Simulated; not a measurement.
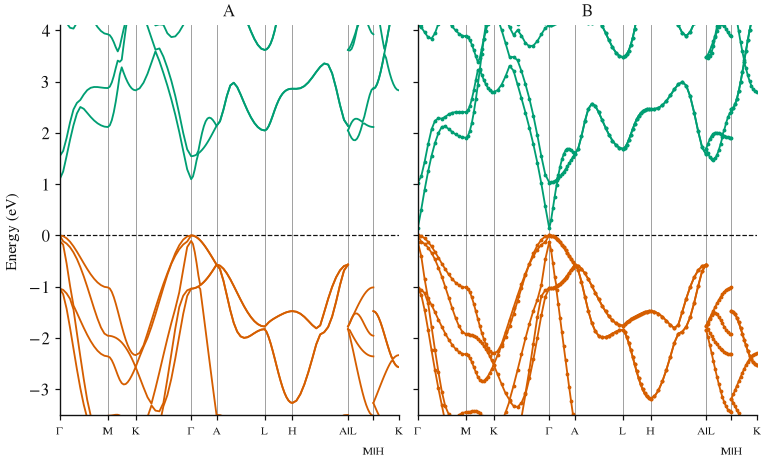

Band structures of two compounds with space group P6_3mc and 4 atoms in the cell that differ in one element, each in its own cell. Zero is the valence-band top, or the Fermi level for a metal. Method: DFT r2SCAN, scalar-relativistic, plane waves, PAW, no spin polarisation.

> Which panel is which compound? They are InP and InAs.

A is InP; B is InAs. Gaps along the path: InP 1.10 eV (direct), at 25.8 Å³ per atom; InAs 0.14 eV (direct), at 28.5 Å³ per atom. Going from P to the heavier As narrows the gap by 0.96 eV.

Timing: of two timed runs behind this (r2SCAN single point), the shorter took 3.6 min of wall time and the longer 3.7 min, on one thread of AMD EPYC 7571 or Intel Xeon Platinum 8375C (Ice Lake). Shared hosts; development build.
